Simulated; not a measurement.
Here is a crystal structure:

```
CELL_PARAMETERS angstrom
2.42792 0.00000 0.00000
0.00000 2.55437 0.00000
0.00000 0.00000 3.61243
ATOMIC_POSITIONS crystal
Cu 0.00000 0.00000 0.00000
Cu 0.50000 0.50000 0.50000
```

> What does this file describe?

The element is copper. Its lattice is body-centred orthorhombic, its space group Immm (No. 71). The cell holds two atoms. About every Cu there are twelve Cu in a cuboctahedral arrangement at 2.43 to 2.55 Å. The bonds build a three-dimensional framework.

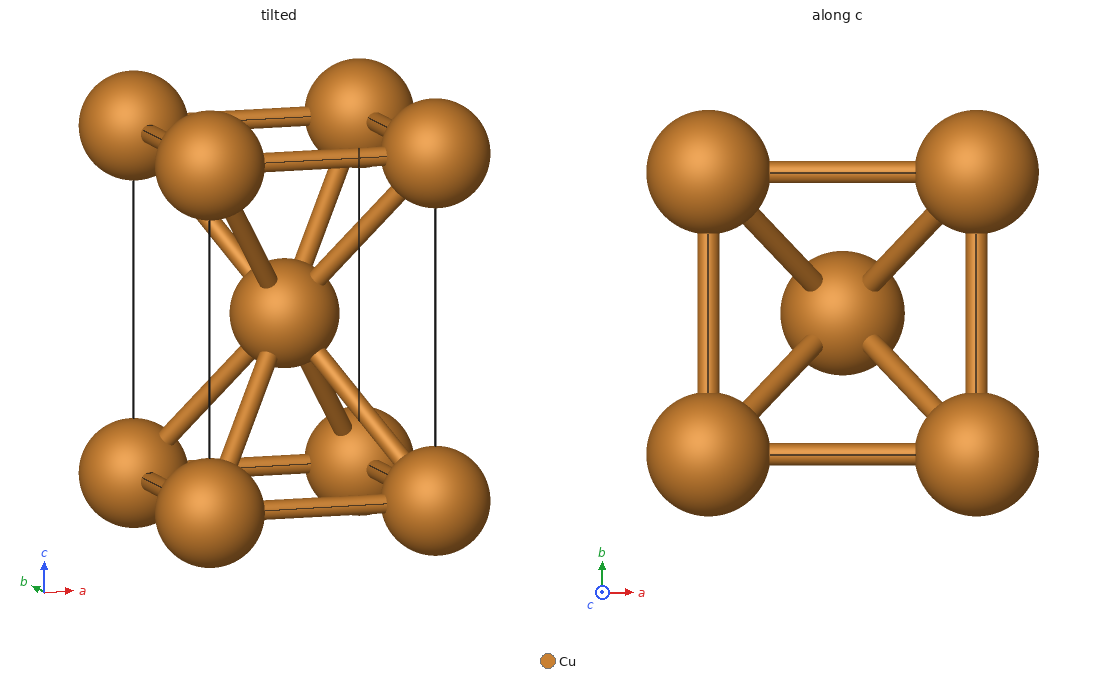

Shown here is a ball-and-stick view of the crystal, taken slightly off an axis and along the c axis. The wireframe shows the conventional unit cell.

Origin of the cell: a structure listed in the Materials Project. Later steps of the study changed the cell or its atoms. It was set up as input for a calculation with the program.

Run time: a run of the r2SCAN cell relaxation behind this (2 atoms in its input) was stopped at its time limit after 6.5 min of wall time on one thread of Arm Neoverse V2, with a peak memory of 0.77 GiB. The host was shared, so the time is rough. The program was a development build.
